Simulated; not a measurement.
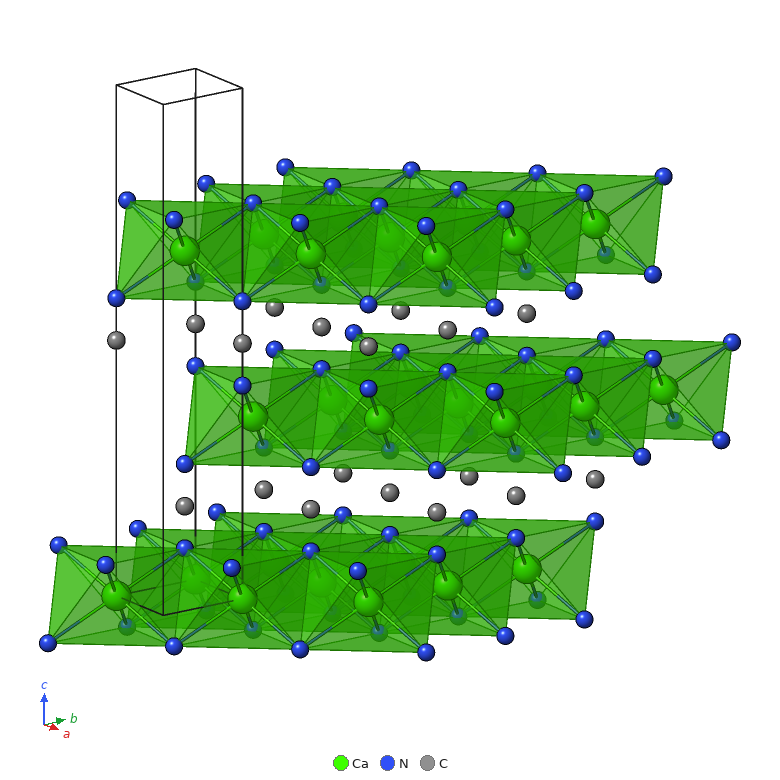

Polyhedra are drawn about Ca (bonds: Ca–N below 2.8 Å); other atoms are plain spheres.

System CaCN2 (space group R-3m, No. 166); source of the atomic positions: the end point of a relaxation with DFT PBE+D3(BJ), scalar-relativistic, plane waves, PAW.

Sharing among the drawn polyhedra:

| site | polyhedron | corner-sharing neighbours | edge-sharing | face-sharing | bond (Å) |
| --- | --- | --- | --- | --- | --- |
| Ca | CaN6 octahedron | 0 | 6 | 0 | 2.47 |

They form layers of edge-sharing octahedra parallel to (001). Their corner atoms also have C as close neighbours (those links are not drawn).

Run time: the PBE+D3(BJ) cell relaxation behind this (4 atoms in its input) took 16 s of wall time on one thread of Arm Neoverse V2. The host was shared, so the time is rough. The program was a development build.
